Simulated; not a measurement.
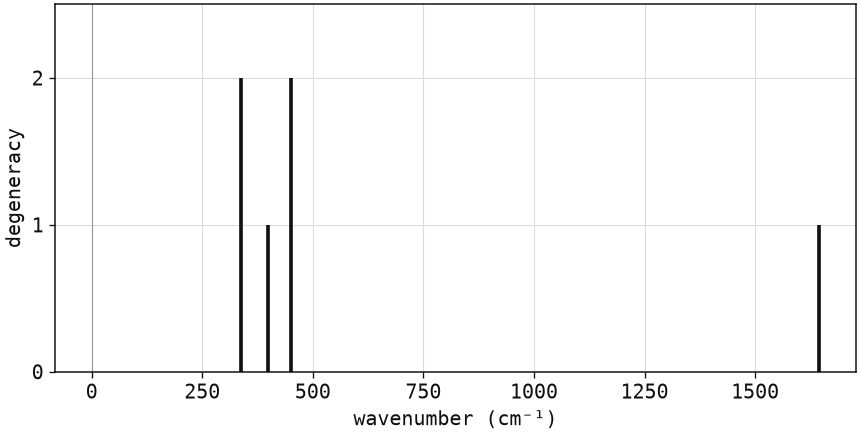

The figure shows the zone-centre optical phonon frequencies (the three acoustic modes are left out).

Computed with an electronic-structure code: harmonic phonon frequencies at the zone centre with atoms at rest in the given cell, without the long-range term of polar modes, the three translations left out, imaginary frequencies are negative; plane waves with PAW datasets, Γ-centred k mesh. Level: PBEsol, no spin polarisation.

Question: For which of these solids was it computed?
A. Y₂C, R-3m (No. 166), 22.3 Å³/atom
B. ScPd₃, Pm-3m (No. 221), 15.6 Å³/atom
C. YC₂, I4/mmm (No. 139), 13.5 Å³/atom

Answer: C, YC₂: modes from 338.3 to 1644.8 cm⁻¹. The others give: Y₂C, modes from 136.9 to 401.1 cm⁻¹; ScPd₃, modes from 134.8 to 204.2 cm⁻¹.

For ScPd₃, limits of the calculation: metal sensitive to the k mesh.

For Y₂C, limits of the calculation: a known weakness of the program can leave such a cell on a higher state; metal sensitive to the k mesh.

For YC₂, limits of the calculation: metal sensitive to the k mesh.

Cost: 3 timed runs behind this (PBEsol phonon) needed 2.9 to 6 min of wall time each, on one thread of Arm Neoverse V1 or Arm Neoverse V2. The hosts were shared, so the times are rough. The program was a development build.
